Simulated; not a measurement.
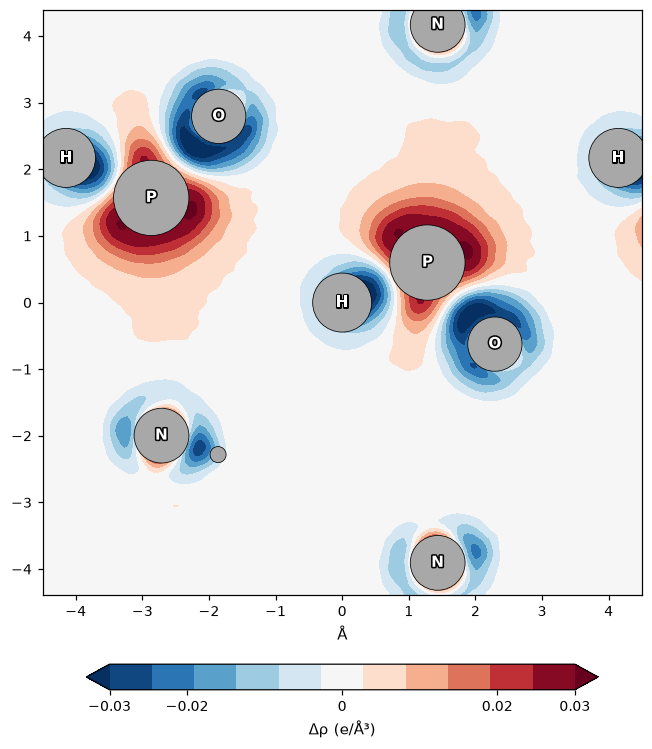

PH$_{6}$NO$_{3}$. Difference of the valence pseudo-densities of two functionals at the same geometry, on the (101̄) plane of the calculation cell: one of PBEsol and r2SCAN less the other.

Both computed with an electronic-structure code (plane waves, PAW), on the same k-point mesh. Grey discs cover the atomic cores.

> Which was subtracted from which, and what does the map show?

It is PBEsol less r2SCAN. Against r2SCAN, PBEsol gives less density around H (−0.008 e/Å³ on average at 0.6 Å from the nucleus), less density around N (−0.009 e/Å³ on average at 0.8 Å from the nucleus), less density around O (−0.012 e/Å³ on average at 0.7 Å from the nucleus) and a change of −0.015 e/Å³ at the midpoint of P–H and −0.021 e/Å³ at the midpoint of P–O.

Run times: of two timed runs behind this (inputs of 44 atoms), the shorter needed 72 s of wall time and the longer 2.4 min, on one thread of Arm Neoverse V2. The hosts were shared, so the times are rough. The program was a development build.
